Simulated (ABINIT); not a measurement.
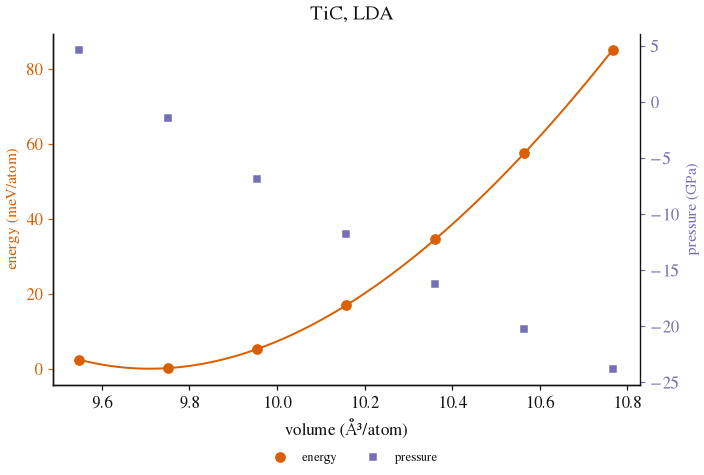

The picture above shows the energy and pressure against volume for TiC, space group Fm-3m (No. 225).

Starting cell:
```cif
data_structure
_symmetry_space_group_name_H-M 'P 1'
_symmetry_Int_Tables_number 1
_cell_length_a 3.0628
_cell_length_b 3.0628
_cell_length_c 3.0628
_cell_angle_alpha 60.000
_cell_angle_beta 60.000
_cell_angle_gamma 60.000
_cell_volume 20.32
loop_
_atom_site_label
_atom_site_type_symbol
_atom_site_fract_x
_atom_site_fract_y
_atom_site_fract_z
_atom_site_occupancy
Ti1 Ti 0.00000 0.00000 0.00000 1
C1 C 0.50000 0.50000 0.50000 1
```

How it was computed, with ABINIT 10.8.3: plane-wave DFT, no spin polarisation; energies at scaled volumes of the given cell, shape and fractions fixed, counted from the fit's minimum, third-order Birch-Murnaghan fit. Level: LDA.

- k mesh: 11×11×11
- occupations: Fermi–Dirac
- smearing width: 0.05 eV
- potentials: JTH PAW PBE v2.0
- wave cutoff: 625.9 eV
- program settings: ecut fine grid 1224.51 eV

Give the values behind the plot as a table.

```
volume (Å³/atom)  energy (meV/atom)  pressure (GPa)
            9.55               2.40            4.66
            9.75               0.16           -1.40
            9.95               5.25           -6.87
           10.16              16.90          -11.79
           10.36              34.50          -16.22
           10.56              57.42          -20.21
           10.77              85.14          -23.79
```

Caveats: pressures at fixed basis lie under the slope of the energies.

A run of the LDA equation of state behind this (2 atoms in its input) needed 1.8 min on one thread of Arm Neoverse V1. Launch command: `abinit run.abi > log 2>&1`. The host was shared with other jobs.
